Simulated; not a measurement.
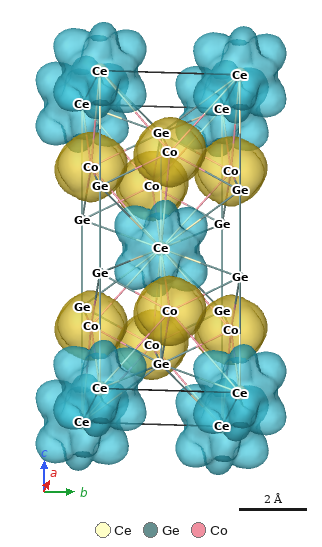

The picture shows: CeCo$_{2}$Ge$_{2}$. Isosurfaces of the spin density (up minus down) at +0.008 (yellow) and −0.008 e/Å³ (cyan), seen at an oblique angle. Sticks mark near contacts.

Space group I4/mmm; a structure from a database of computed crystals, not necessarily the ambient phase; computed pressure about −11 GPa in this cell; the SCF solution may not be the lowest one; no Hubbard U on the f states and no spin–orbit coupling; the program warned that a starting moment wasn't kept; spin-polarised.

Computed with an electronic-structure code, Kohn-Sham DFT of a periodic cell, PBEsol, built-in PAW.

In a PAW calculation such maps are meaningful between the atoms, not at the nuclei.

```yaml
crystal:
  lattice:
    - [4.22493, 0.00000, 0.00000]
    - [0.00000, 4.22493, 0.00000]
    - [0.00000, 0.00000, 9.81379]
  atoms:
    - { symbol: Ce, position: [0.00000, 0.00000, 0.00000] }
    - { symbol: Ce, position: [0.50000, 0.50000, 0.50000] }
    - { symbol: Ge, position: [0.00000, 0.00000, 0.36362] }
    - { symbol: Ge, position: [0.50000, 0.50000, 0.86362] }
    - { symbol: Ge, position: [0.00000, 0.00000, 0.63638] }
    - { symbol: Ge, position: [0.50000, 0.50000, 0.13638] }
    - { symbol: Co, position: [0.50000, 0.00000, 0.25000] }
    - { symbol: Co, position: [0.00000, 0.50000, 0.75000] }
    - { symbol: Co, position: [0.00000, 0.50000, 0.25000] }
    - { symbol: Co, position: [0.50000, 0.00000, 0.75000] }
```

Which atoms carry the moments, and with what signs?

The spin density sits on Ce: −0.6 μB (×2); Co: +0.7 μB (×4) in one cell of 10 atoms: ferrimagnetic (opposed moments on unlike sites) in this solution. The cell of the calculation (5 atoms) carries 0.7 μB of net spin moment.

Timing: the PBEsol single point behind this (5 atoms in its input) took 66 s on 2 threads of Intel Xeon Platinum 8259CL (Skylake/Cascade Lake), with a peak memory of 1 GiB. The command was `dft run input.yaml --threads 2 --pin off --max-ram 5632MiB --backend cpu --events-out ev --progress --plain --runs-dir out`. The host was shared, so the time is rough. The program was a development build.
